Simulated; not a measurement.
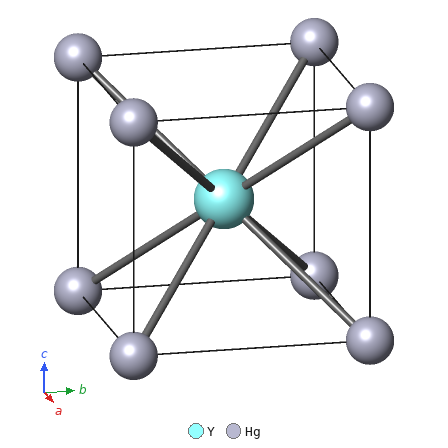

System: YHg, space group Pm-3m (No. 221). The picture shows the cell.

Starting cell:
```xyz
2
Lattice="3.7274 0.0000 0.0000 0.0000 3.7274 0.0000 0.0000 0.0000 3.7274" Properties=species:S:1:pos:R:3 pbc="T T T"
Y     1.8637    1.8637    1.8637
Hg    0.0000    0.0000    0.0000
```

Input of one of the runs behind the figure:
```
crystal:
  lattice:
    - [3.7274121623, 0.0, 0.0]
    - [0.0, 3.7274121623, 0.0]
    - [0.0, 0.0, 3.7274121623]
  atoms:
    - { symbol: "Y", position: [0.5, 0.5, 0.5] }
    - { symbol: Hg, position: [0.0, 0.0, 0.0] }
basis:
  ecutwfc: 420
kpoints:
  mp_grid: { grid: [12, 12, 12] }
hamiltonian:
  xc: pbe
scf:
  occupations: { method: gaussian, width: 0.1 }
output:
  forces: true
  stress: true
  eigenvalues: true
```

Method: energy, stress and cell of a relaxed crystal along a series of strains, atoms and what the cell freedom names relaxed within the symmetry; plane waves with PAW datasets, Γ-centred k mesh; energies extrapolated to zero smearing. Level: PBE, no spin polarisation.

wave cutoff 420 eV; k mesh 12×12×12; occupations Gaussian; smearing width 0.1 eV; strain kind biaxial in the ab plane; cell freedom length and tilt of c free.

Predict the energy change and volume change against strain. The strain takes the values −6, −4, −2, 0, 2, 4, 6 %.

The energy rises on both sides of the starting structure, which is therefore the lowest of these points. The energy change is 39.39 meV/atom at strain −6 % and 45.75 meV/atom at 6 %; the lowest computed point is at strain 0 % (0.00 meV/atom). The volume change rises from −3.36 % at strain −6 % to 5.42 % at 6 %. The solid is metallic at every point.

```json
{"strain (%)": "-6", "energy change (meV/atom)": "39.39", "volume change (%)": "-3.36"}
{"strain (%)": "-4", "energy change (meV/atom)": "19.23", "volume change (%)": "-2.74"}
{"strain (%)": "-2", "energy change (meV/atom)": "4.89", "volume change (%)": "-1.48"}
{"strain (%)": "0", "energy change (meV/atom)": "0.00", "volume change (%)": "0.00"}
{"strain (%)": "2", "energy change (meV/atom)": "4.93", "volume change (%)": "1.67"}
{"strain (%)": "4", "energy change (meV/atom)": "20.31", "volume change (%)": "3.49"}
{"strain (%)": "6", "energy change (meV/atom)": "45.75", "volume change (%)": "5.42"}
```

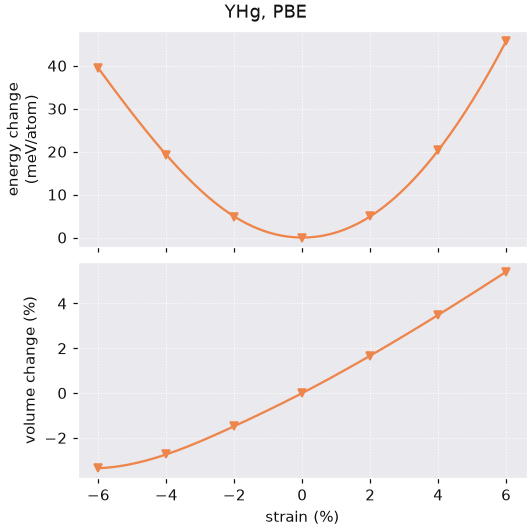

Wall times with 2 atoms in the input: PBE single point, 4 s; PBE cell relaxation (6 runs), 22 to 33 s each. They ran on one thread (processor not recorded). This isn't a like-for-like benchmark. The program was a development build.
